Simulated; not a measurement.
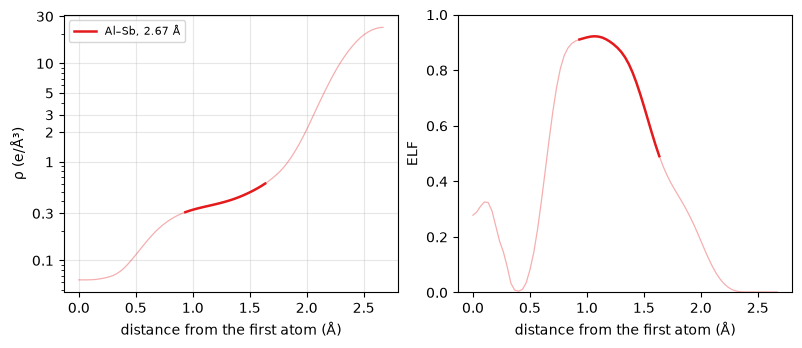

AlSb. Valence charge density (pseudo) and electron localisation function along straight lines between neighbouring atoms. Thin, pale parts lie inside the atomic spheres.

Space group F-43m; computed pressure about −6 GPa in this cell.

Method: the program Kohn-Sham DFT of a periodic cell, RPBE with D3(BJ), built-in PAW.

In a PAW calculation such maps are meaningful between the atoms, not at the nuclei.

Input file:

```
crystal:
  lattice:
    - [0.0, 3.0832853594, 3.0832853594]
    - [3.0832853594, 0.0, 3.0832853594]
    - [3.0832853594, 3.0832853594, 0.0]
  atoms:
    - { symbol: Sb, position: [0.0, 0.0, 0.0] }
    - { symbol: Al, position: [0.25, 0.25, 0.25] }
hamiltonian:
  xc: rpbe
  pseudopotentials: { kind: paw }
  dispersion: d3bj
kpoints:
  mp_grid: { grid: [8, 8, 8] }
scf:
  occupations: { method: fermi_dirac, width: 0.05 }
output:
  forces: true
  stress: true
  eigenvalues: true
  write_density: true
  write_potential: true
  elf: true
  volumetric_format: npy
```

Command:

```sh
dft run input.yaml --threads 2 --pin off --max-ram 5120MiB --backend cpu --events-out ev --progress --plain --runs-dir out
```

Below, planes, directions and counts refer to the conventional cell (a = 6.17 Å, b = 6.17 Å, c = 6.17 Å, α = 90.00°, β = 90.00°, γ = 90.00°).

> What can be read from the curves?

Al–Sb (2.67 Å): the density is about 0.41 e/Å³ at the midpoint; the ELF peaks at about 0.90 between the atoms, as expected for a covalent bond.

The RPBE+D3(BJ) single point behind this (2 atoms in its input) took 3.3 s (wall time) on 2 threads of Arm Neoverse N1, with a peak memory of 0.32 GiB. The host was shared, and the program was a development build.
